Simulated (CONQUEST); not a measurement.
**Energy of PbI2 along an even scaling of the cell**

System: PbI2 (P-3m1, 6 atoms in the cell).
Method: Kohn-Sham DFT of a periodic cell, PBEsol, PseudoDojo NC PBEsol, no spin polarisation (CONQUEST 1.3).

The 7 runs differ only in the geometry, by an even scaling of the cell at fixed fractional positions. The structure derives from an entry of the Crystallography Open Database.

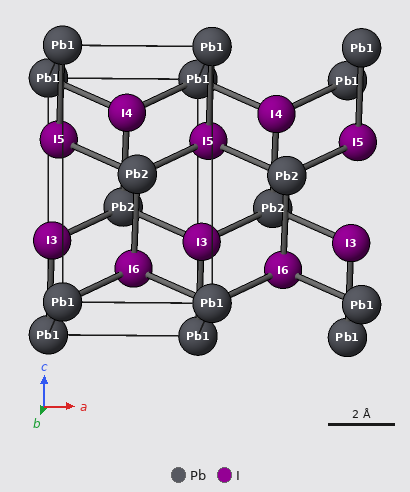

Figure 1. The structure of run 4 (ball-and-stick view of the cell of the calculation, repeated 2 × 1 × 1, seen at an oblique angle; atoms are numbered from 1 in the order of the input). An atom can appear more than once, as a periodic image.

**Input of run 4**
```
IO.Title PbI2
IO.Coordinates coords.dat
IO.FractionalAtomicCoords T
IO.Iprint 2
IO.Iprint_init 1
General.NumberOfSpecies 2
General.PseudopotentialType hamann
AtomMove.TypeOfRun static
AtomMove.FullStress T
Grid.PointsAlongX 48
Grid.PointsAlongY 72
Grid.PointsAlongZ 80
DM.SolutionMethod diagon
Diag.MPMesh T
Diag.GammaCentred T
Diag.MPMeshX 6
Diag.MPMeshY 4
Diag.MPMeshZ 4
Diag.kT 0.00183747
minE.SCTolerance 1e-6
SC.MaxIters 100
IO.AtomChargeOutput T
%block ChemicalSpeciesLabel
1 207.200 Pb
2 126.900 I
%endblock
```

Command:
```bash
OMP_NUM_THREADS=1 Conquest
```

Lattice vectors (Å) and fractional positions of run 4:
```
   4.555000    0.000000    0.000000
   0.000000    6.977000    0.000000
   0.000000    0.000000    7.889491
Pb  0.000000  0.000000  0.000000
Pb  0.500000  0.000000  0.500000
I   0.000000  0.735000  0.333333
I   0.500000  0.735000  0.833333
I   0.000000  0.265000  0.666667
I   0.500000  0.265000  0.166667
```

Run 2 has the same physical settings and fractional positions; its lattice vectors (Å) are:
```
   4.493438    0.000000    0.000000
   0.000000    6.882705    0.000000
   0.000000    0.000000    7.782864
```

**Results, with one run withheld**

| run | volume per atom (Å³) | free energy per atom, from the lowest run given (meV) | pressure (GPa) | gap on the mesh (eV) |
| --- | --- | --- | --- | --- |
| 1 | 39.281 | 18.20 | 2.23 | 2.19 |
| 2 | 40.117 | ? | ? | ? |
| 3 | 40.953 | 2.59 | 0.83 | 2.24 |
| 4 | 41.788 | 0.00 | 0.18 | 2.26 |
| 5 | 42.624 | 0.49 | −0.35 | 2.27 |
| 6 | 43.460 | 3.57 | −0.82 | 2.29 |
| 7 | 44.296 | 9.05 | −1.29 | 2.30 |

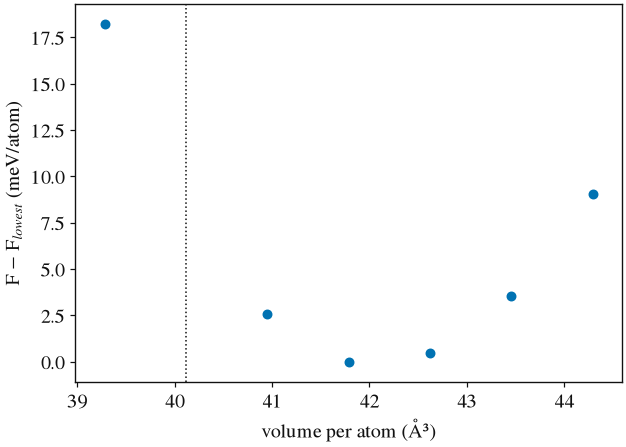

Figure 2. Free energy per atom of the runs given; the dotted line marks run 2.

Estimate the energy of run 2 from the others.

A cubic polynomial in V^(−2/3) (the Birch–Murnaghan form), fitted to the 6 runs given, misses them by at most 0.03 meV per atom. With x = V^(−2/3) − 0.08275 Å⁻², it reads F = −0.13274 + 197.62 x + 1.2003e+06 x² + 6.5013e+06 x³ (meV per atom). At run 2 it gives 8.49 meV per atom, and the run itself gives 8.54. The slope of the fit gives a pressure −dF/dV of 1.48 GPa there, and the run prints 1.49 GPa. The fit has its minimum at 42.072 Å³ per atom, where V d²F/dV² gives 27.7 GPa. Cell shape and fractional positions are held, so this is the stiffness under even scaling; the relaxed bulk modulus wasn't computed and can be far lower in a crystal of layers, chains or molecules like this one. The gap on the mesh goes, without turning, from 2.19 eV in run 1 to 2.30 eV in run 7; run 2 has 2.22 eV. These are gaps of this functional on this mesh, which can miss the band edges; they aren't the measured gap.

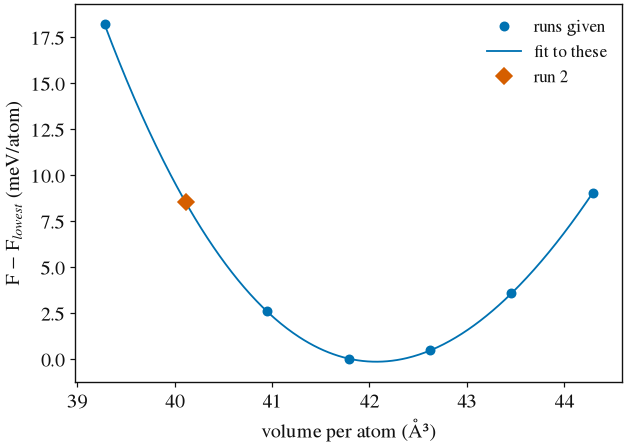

Figure 3. The fit and the withheld run.

**Some lines of the output (run 2)**
```
[...]
      Using Fermi-Dirac smearing
          DFT Total Energy                 :      -192.385760340541850 Ha
          DFT Total Energy                 :      -192.407207732726249 Ha
          DFT Total Energy                 :      -192.421614130516502 Ha
          DFT Total Energy                 :      -192.422128683985477 Ha
          DFT Total Energy                 :      -192.422190474488900 Ha
          DFT Total Energy                 :      -192.422191996822932 Ha
          DFT Total Energy                 :      -192.422192000346286 Ha
      |* DFT total energy        =      -192.422192000346286 Ha
    force: Average pressure:      1.49306356 GPa
```

Notes: Spin–orbit coupling is left out, which matters for Pb. With a small basis of atomic orbitals these values can differ much from converged plane-wave results.

Run times: 7 timed runs behind this (PBEsol equation of state) took 78 s to 2 min of wall time each (median 98 s), on one thread of Intel Xeon at 2.5 GHz (Skylake/Cascade Lake). The hosts were shared, so the times are rough.
